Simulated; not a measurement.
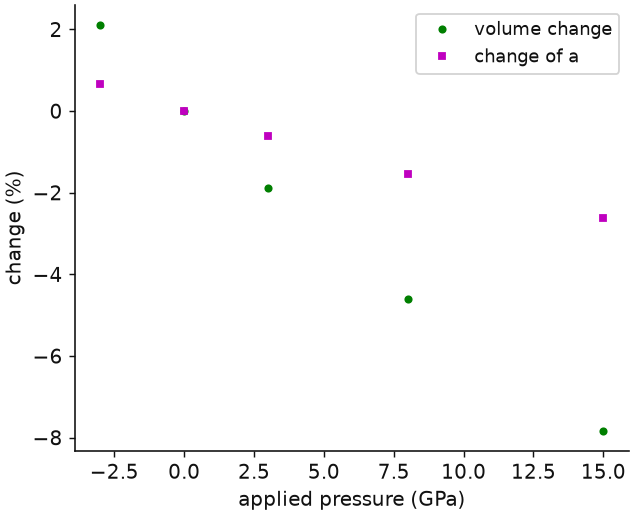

**Figure.** Volume change and change of a against applied pressure for AlCu₃, space group Pmmn (No. 59).

The volume change falls from 2.11 % at applied pressure −3 GPa to −7.83 % at 15 GPa. The change of a falls from 0.67 % at applied pressure −3 GPa to −2.62 % at 15 GPa. The solid is metallic at every point.

Calculation: volume, enthalpy and cell of a crystal along a series of hydrostatic pressures at zero temperature, keeping its symmetry; changes are against the given cell; the k mesh follows the cell and the gap; plane waves with PAW datasets, Γ-centred k mesh. Level: r2SCAN, no spin polarisation.

- wave cutoff: 500 eV
- occupations: Gaussian
- k mesh at zero pressure: 8×8×8
- smearing width at zero pressure: 0.1 eV

Cell as given: a = 4.188 Å, b = 5.130 Å, c = 4.485 Å, α = 90.00°, β = 90.00°, γ = 90.00°; 8 atoms.

Input of one of the runs behind the figure:
```
crystal:
  lattice:
    - [4.1489866844, 0.0, 0.0]
    - [0.0, 5.081966273, 0.0]
    - [0.0, 0.0, 4.4431061782]
  atoms:
    - { symbol: Al, position: [0.0, 0.0, 0.664463399] }
    - { symbol: Al, position: [0.5, 0.5, 0.335536601] }
    - { symbol: Cu, position: [0.0, 0.5, 0.6671697478] }
    - { symbol: Cu, position: [0.5, 0.0, 0.3328302522] }
    - { symbol: Cu, position: [0.0, 0.2509049985, 0.163823881] }
    - { symbol: Cu, position: [0.0, 0.7490950015, 0.163823881] }
    - { symbol: Cu, position: [0.5, 0.2490950015, 0.836176119] }
    - { symbol: Cu, position: [0.5, 0.7509049985, 0.836176119] }
basis:
  ecutwfc: 500
kpoints:
  mp_grid: { grid: [8, 8, 8] }
hamiltonian:
  xc: r2scan
scf:
  occupations: { method: gaussian, width: 0.1 }
output:
  forces: true
  stress: true
  eigenvalues: true
relax:
  adjacent_minimum: "off"
  f_tol: 0.008
  max_steps: 50
  cell: { stress_tol: 0.08, p_target: 3.0 }
```

Launched with:
```bash
dft run input.yaml --threads 2 --pin off --max-ram 5120MiB --backend cpu --events-out ev --progress --plain --runs-dir out
```

Run times: 5 timed runs behind this (inputs of 8 atoms) took 3.8 to 5.7 min of wall time each (median 4.2 min), on 2 threads of Arm Neoverse V2. For example: r2SCAN cell relaxation, 5.7 min. The hosts were shared, so the times are rough. The program was a development build.
